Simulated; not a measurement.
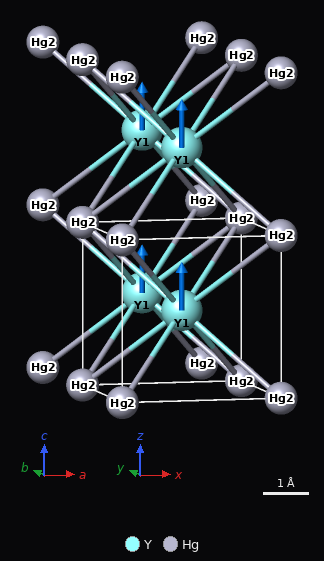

A scan of solid YHg (Pm-3m): the whole Y sublattice is shifted rigidly, along Cartesian [0 0 1], all else fixed. The picture shows the reference cell. The blue arrows give the direction of positive displacement. A ball-and-stick model of the cell of the calculation, repeated 1 × 2 × 2 with one cell outlined, seen slightly off an axis.

The calculation used DFT LDA, scalar-relativistic, plane waves, PAW. Settings: plane-wave cutoff 420 eV; k-point mesh 14 × 14 × 14; occupations gaussian; smearing width 0.15 eV; no spin polarisation. Energies (free energies at the smearing named) are counted from the cell as listed in its source, which wasn't relaxed.

```xyz
2
Lattice="3.6820 0.0000 0.0000 0.0000 3.6820 0.0000 0.0000 0.0000 3.6820" Properties=species:S:1:pos:R:3 pbc="T T T"
Y     1.8410    1.8410    1.8410
Hg    0.0000    0.0000    0.0000
```

### What energies does the calculation give (the displacement: −0.20, −0.10, 0.00, 0.05, 0.15 Å)?

| displacement (Å) | E − E(ref) (meV/cell) |
| --- | --- |
| −0.20 | 37.1 |
| −0.10 | 9.3 |
| 0.00 | 0.0 |
| 0.05 | 2.3 |
| 0.15 | 20.9 |

The lowest computed point lies at the displacement 0.00 Å (0.0 meV/cell). At the ends of the scan the energy is 37.1 meV/cell (−0.20 Å) and 20.9 meV/cell (0.15 Å). A fit over the points gives a curvature at zero of about 1.9 eV/Å² per cell. At the highest point the shortest interatomic distance is 3.08 Å, against 3.19 Å in the reference. The distortion takes the space group from Pm-3m to P4mm.

The computed profile:

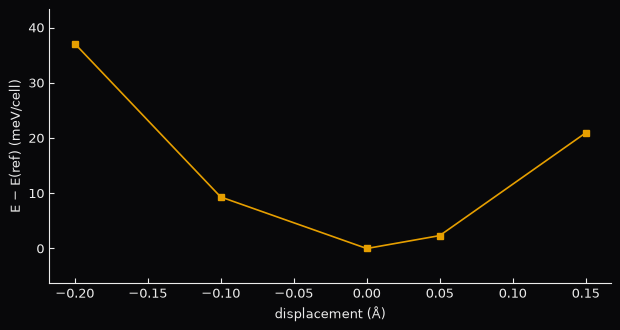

Time and hardware: 5 of the runs behind this (LDA single point; inputs of 2 atoms) took 2 to 7.5 s of wall time each (median 7.3 s), on one thread (processor not recorded). Launch command: `dft run input.yaml --threads 1 --pin off --max-ram 1228MiB --backend cpu --events-out ev --progress --plain --runs-dir out`. The program was a development build.
